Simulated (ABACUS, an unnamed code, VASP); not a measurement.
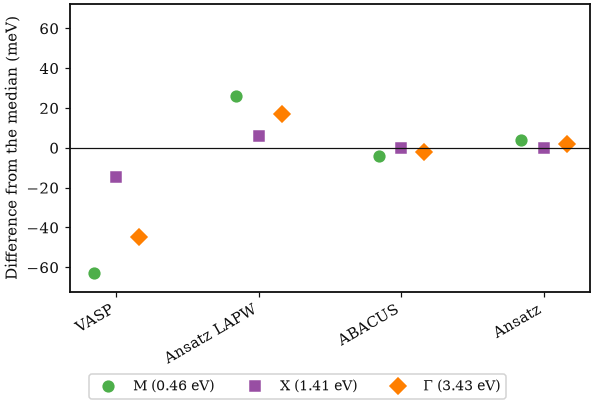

Lowest conduction level at each named k point, counted from the valence-band top at M, for PtS, space group P4_2/mmc (No. 131), 4 atoms in the cell; a = 3.494 Å, c = 6.116 Å (tetragonal axes). Four runs by three programs used PBE (no spin polarisation, no spin-orbit coupling) on the same cell and 8×8×5 k mesh. The plot shows each result less the median of the plane-wave and all-electron runs, which the legend gives.

### How well do the programs agree?

The plane-wave and all-electron programs (unnamed code, VASP, ABACUS and unnamed-code LAPW) agree within 89 meV at these points; their potentials differ as well, also in the shells treated as valence.

| program | kind | valence electrons | M (eV) | X (eV) | Γ (eV) |
| --- | --- | --- | --- | --- | --- |
| VASP | plane waves | 32 | 0.397 | 1.390 | 3.389 |
| unnamed-code LAPW | all-electron | – | 0.486 | 1.411 | 3.451 |
| ABACUS | plane waves | 48 | 0.456 | 1.405 | 3.432 |
| unnamed code | plane waves | 48 | 0.464 | 1.405 | 3.436 |

Settings. VASP PAW PBE potentials, release 64 (Pt, S), 520 eV cutoff, Fermi-Dirac smearing of 0.05 eV (VASP). all-electron LAPW, Fermi-Dirac smearing of 0.05 eV (unnamed code). PseudoDojo NC SR 0.4.1 PBE standard, 1143 eV cutoff, Fermi-Dirac smearing of 0.05 eV (ABACUS). Unnamed-code PAW, 420 eV cutoff, Fermi-Dirac smearing of 0.05 eV (unnamed code).

Spin-orbit coupling is left out, which matters for Pt. LDA, GGA and most meta-GGA functionals understate gaps. The cell comes from a database of computed structures, and whether it is the stable form of this composition wasn't checked.

Wall time of the runs with 4 atoms in the input: PBE single point in the unnamed code (2 runs), 3 to 32 s each on 2 threads. They ran on various Arm Neoverse and Intel Xeon processors. The times give a sense of scale. The hosts were shared, so the times are rough. The unnamed code was a development build.
